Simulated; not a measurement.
## Geometry relaxation, with input and output: Rh (part 2 of 2)

The same run, continued: Rh (I4/mmm, 2 atoms in the cell); DFT r2SCAN, scalar-relativistic, plane waves, PAW, no spin polarisation; cutoff 500 eV, 20×20×14 k-mesh, Gaussian smearing of 0.1 eV. The structure derives from a Materials Project entry. It belongs to a series of runs on one base structure; here: biaxial strain in the a-b plane, c and atoms relaxed: +2.0 %.

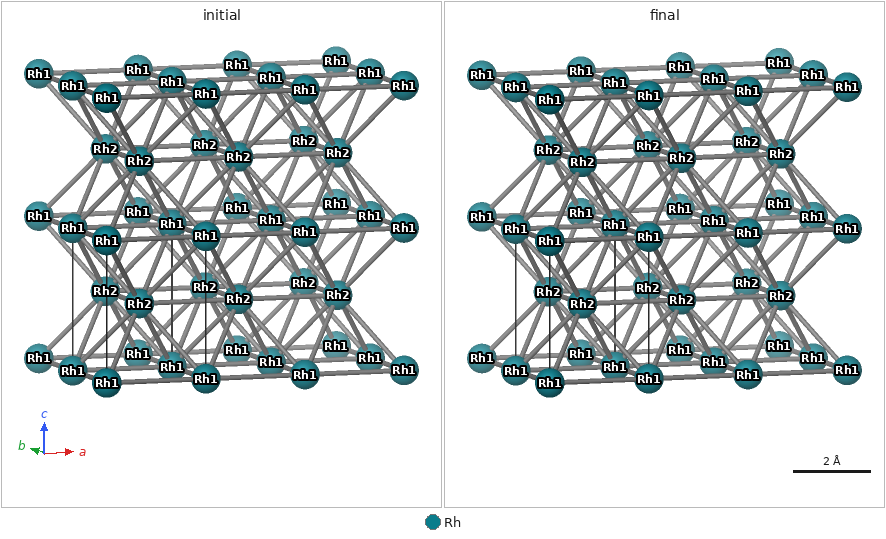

Fig. 1: Before (left) and after (right) the relaxation, at one scale (ball-and-stick view of the cell of the calculation, repeated 3 × 2 × 2, seen slightly off an axis). The atoms keep their places relative to the cell (all moves are under 0.005 Å). Cell: a = b stay at 2.741 Å, c 3.754 → 3.734 Å (−0.6 %). Volume −0.6 %. Distances before and after: Rh1–Rh2 2.698 → 2.691 Å. The space group stays I4/mmm (No. 139). Over 3 geometry steps the energy falls by 0.6 meV per atom. All forces vanish by symmetry, so only the cell relaxes. The pressure goes from −7.08 to −5.66 GPa. A last SCF at the same geometry on a re-selected plane-wave basis shifts the energy by +0.0 meV per atom. (Atoms are counted from 1 in the order of the input.)

```
basis re-selected at this cell: Δ(F+E_penalty+E_count) = +3.410e-5 eV, ΔP = -0.002 GPa vs the last step (what re-selecting the basis moved, of the pressure what is left beyond the Pulay correction that the steps carried, after the strain that the cell walked since its last selection, with what the two solves' SCF thresholds leave and, on support functions, any second-order correction that the steps lacked; it is no measure of the basis error at this ecutwfc). This SCF's stress stands 4.19e-3 GPa from its target on what of the cell is left free (relax.cell.stress_tol is 1.50e-2 GPa) and its largest allowed force component is 5.45e-30 eV/Å (relax.f_tol is 8.00e-3 eV/Å): within both
SCF converged after 5 iterations
Free energy (F): -12830.522503 eV
Harris-Foulkes:  -12830.522503 eV  (|F-HF|=1.82e-12)
Internal energy: -12830.509352 eV  (E = F + TS)
E sigma→0 (E₀):  -12830.515928 eV
Entropy (-TS):   -0.013150 eV (-6.575 meV/atom)
Fermi energy:    21.638919 eV
--- Per-component energies (eV) ---
  E_band       = -221.306526
  E_kinetic    = 1145.003896
  E_local      = -3176.837128  (includes V_loc(G=0)·N_el)
  E_nonlocal   = 710.794061
  E_hartree    = 1117.066017
  E_xc         = -433.072218
  E_vxc        = -627.435104  (∫ρ·V_xc dr)
  E_paw        = -7208.395889  (= ΣΔE_a)
  E_vpaw       = -549.424453  (= ΣTr[D̂ρ^β])
  E_aug_tail   = 0.001311  (compensation charges beyond the density's cutoff)
  E_vtau       = 42.458849  (kinetic-family band-sum trace: ∫τ·v_τ [+ j·A + Jᵃ·Aᵃ] dr)
  E_ewald      = -4984.329483
  E_core_change = -0.739919  (= ΣΔE_core)
  E_smearing   = -0.013150  (= −TS)
  E_closure    = 0.000000  (closes the sum)
  Σ components = -12830.522503   (vs F -12830.522503, Δ=0.00e0)
--- Forces (eV/Å), atoms counted from 1 ---
  atom   1  Rh     0.00000000    -0.00000000     0.00000000
  atom   2  Rh     0.00000000    -0.00000000     0.00000000
  max |Σ_I F_I| component: 2.87e-28 eV/Å
--- Stress (GPa, compression-positive) ---
       -8.483663      -0.000000       0.000000
       -0.000000      -8.483663       0.000000
        0.000000       0.000000      -0.004190
  P = ⅓ Tr σ = -5.6572 GPa (-56.572 kbar)
--- Band table (eV; the first three rows and the last of 528) ---
  k-point 0: bands = ["-59.4307", "-59.2692", "-26.7689", "-26.3998", "-26.3998", "-26.1026", "-26.1026", "-26.0785", "13.6460", "15.2949", "15.6381", "18.4528", "18.4528", "18.8422", "20.3568", "20.8276", "22.1206", "22.6784", "22.6784", "25.6810", "34.9903"]
  k-point 1: bands = ["-59.4286", "-59.2712", "-26.7609", "-26.3961", "-26.3961", "-26.1063", "-26.1063", "-26.0879", "13.7203", "15.3367", "15.6702", "18.4883", "18.4883", "18.7900", "20.3765", "20.7802", "22.0956", "22.5899", "22.5899", "25.3675", "35.2111"]
  k-point 2: bands = ["-59.4227", "-59.2772", "-26.7372", "-26.3853", "-26.3853", "-26.1175", "-26.1175", "-26.1154", "13.9394", "15.4578", "15.7656", "18.5944", "18.5944", "18.6387", "20.4350", "20.6434", "22.0224", "22.3404", "22.3404", "24.5606", "35.6940"]
  k-point 527: bands = ["-59.2855", "-59.2855", "-26.5563", "-26.5563", "-26.5563", "-26.5563", "-26.3687", "-26.3687", "16.7261", "16.7261", "17.8288", "17.8288", "17.8288", "17.8288", "20.4703", "20.4703", "22.4762", "22.4762", "31.6348", "31.6348", "31.6348"]
--- Relaxed structure (4 steps of the walk, 4 accepted, 1 SCFs on fresh bases) ---
  F+E_penalty+E_count = -12830.52250277 eV   max|allowed force component| = 5.446e-30 eV/Å   (the final SCF, on the basis selected at the relaxed cell)
  cell:  # Å, volume = 28.0450 Å³
    - [1.9379711377, 1.9379711377, 0.0]
    - [-1.9379711377, 1.9379711377, 0.0]
    - [0.0, 0.0, 3.733626860630239]
  atoms:
    - { symbol: Rh, position: [0.0, 0.0, 0.0] }
    - { symbol: Rh, position: [0.49999999999999994, 0.49999999999999994, 0.5] }
```

Trajectory as extended XYZ (Å, eV, eV/Å), 5 frames, from step=1 to step=5:
```
2
Lattice="1.9380 1.9380 0.0000 -1.9380 1.9380 0.0000 0.0000 0.0000 3.7543" Properties=species:S:1:pos:R:3:forces:R:3 step=1 energy=-12830.52139 pressure_GPa=-7.08
Rh    0.0000    0.0000    0.0000    0.0000   0.0000   0.0000
Rh    0.0000    1.9380    1.8772    0.0000   0.0000   0.0000
2
Lattice="1.9380 1.9380 0.0000 -1.9380 1.9380 0.0000 0.0000 0.0000 3.7190" Properties=species:S:1:pos:R:3:forces:R:3 step=2 energy=-12830.52199 pressure_GPa=-4.61
Rh    0.0000    0.0000    0.0000    0.0000   0.0000   0.0000
Rh    0.0000    1.9380    1.8595    0.0000   0.0000   0.0000
2
Lattice="1.9380 1.9380 0.0000 -1.9380 1.9380 0.0000 0.0000 0.0000 3.7339" Properties=species:S:1:pos:R:3:forces:R:3 step=3 energy=-12830.52254 pressure_GPa=-5.67
Rh    0.0000    0.0000    0.0000    0.0000   0.0000   0.0000
Rh    0.0000    1.9380    1.8669    0.0000   0.0000   0.0000
2
Lattice="1.9380 1.9380 0.0000 -1.9380 1.9380 0.0000 0.0000 0.0000 3.7336" Properties=species:S:1:pos:R:3:forces:R:3 step=4 energy=-12830.52254 pressure_GPa=-5.66
Rh    0.0000    0.0000    0.0000    0.0000   0.0000   0.0000
Rh    0.0000    1.9380    1.8668    0.0000   0.0000   0.0000
2
Lattice="1.9380 1.9380 0.0000 -1.9380 1.9380 0.0000 0.0000 0.0000 3.7336" Properties=species:S:1:pos:R:3:forces:R:3 step=5 energy=-12830.52250 pressure_GPa=-5.66
Rh    0.0000    0.0000    0.0000    0.0000   0.0000   0.0000
Rh    0.0000    1.9380    1.8668    0.0000   0.0000   0.0000
```

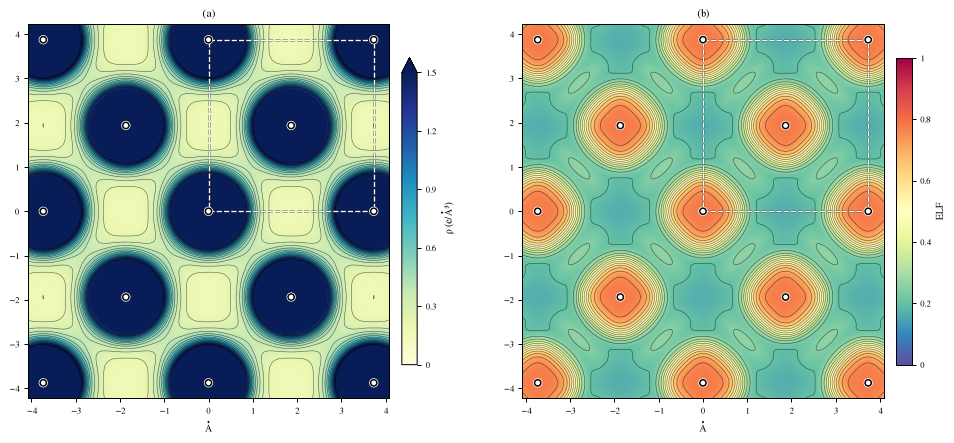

Fig. 2: (a) valence pseudo-density; (b) ELF on the (110) plane of the conventional cell. Circles mark the nuclei in the plane (Rh). The section cuts through Rh sites. Rh–Rh (2.69 Å): the density is about 0.36 e/Å³ at the midpoint; the ELF is about 0.25 at the midpoint (no localised pair between them). Away from the nuclei the density in this plane falls to 0.15 e/Å³ at its lowest. The strong features right at Rh lie inside the PAW spheres (semicore, d or f shells) and say nothing about bonding. The plotted fields are those of the smooth pseudo-waves, so they aren't physical inside the PAW spheres.

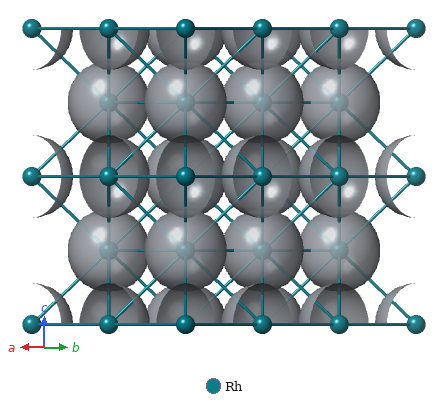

Fig. 3: Isosurface of the valence electron density at 0.6 e/Å³ (grey), seen along [110]. Sticks mark near contacts. The outline is the cell set on symmetry axes. At this value the density breaks into separate islands; it holds about 80 % of the electrons treated as valence (semicore included). It is pinched off along the Rh–Rh (2.69 Å) and Rh–Rh (2.74 Å) contacts. On the grid the lowest density along these lines, outside the cores, is 0.36 e/Å³ (Rh–Rh, 2.69 Å) and 0.33 e/Å³ (Rh–Rh, 2.74 Å).

This output came from the following input.

Input:
```yaml
crystal:
  lattice:
    - [1.9379711377, 1.9379711377, 0.0]
    - [-1.9379711377, 1.9379711377, 0.0]
    - [0.0, 0.0, 3.7543440864]
  atoms:
    - { symbol: Rh, position: [0.0, 0.0, 0.0] }
    - { symbol: Rh, position: [0.5, 0.5, 0.5] }
basis:
  ecutwfc: 500
kpoints:
  mp_grid: { grid: [20, 20, 14] }
hamiltonian:
  xc: r2scan
scf:
  occupations: { method: gaussian, width: 0.1 }
output:
  forces: true
  stress: true
  eigenvalues: true
  write_density: true
  write_potential: true
  elf: true
  volumetric_format: npy
relax:
  adjacent_minimum: "off"
  f_tol: 0.008
  max_steps: 40
  cell: { stress_tol: 0.015, fix: [a, b, gamma] }
```

Command:
```bash
dft run input.yaml --threads 1 --pin off --max-ram 2560MiB --backend cpu --events-out ev --progress --plain --runs-dir out
```

Results in brief:

```json
{"quantity": "outcome", "value": "converged"}
{"quantity": "space group (tolerance 0.01 Å)", "value": "I4/mmm (139)"}
{"quantity": "electrons treated", "value": "34"}
{"quantity": "free energy", "value": "−12830.5225 eV"}
{"quantity": "Fermi energy", "value": "21.639 eV"}
{"quantity": "gap on the k-point mesh", "value": "none (metallic)"}
{"quantity": "pressure", "value": "−5.66 GPa"}
{"quantity": "final volume", "value": "28.05 Å³"}
{"quantity": "largest force (length of the vector) at the end", "value": "under 0.001 eV/Å"}
{"quantity": "final cell", "value": "a = 2.741 Å, b = 2.741 Å, c = 3.734 Å, α = 90.00°, β = 90.00°, γ = 90.00°"}
{"quantity": "hardware", "value": "1 thread of AMD EPYC (Zen 3), 189 GiB of memory available, shared host"}
{"quantity": "wall time", "value": "5.3 min"}
{"quantity": "peak memory", "value": "0.67 GiB"}
```
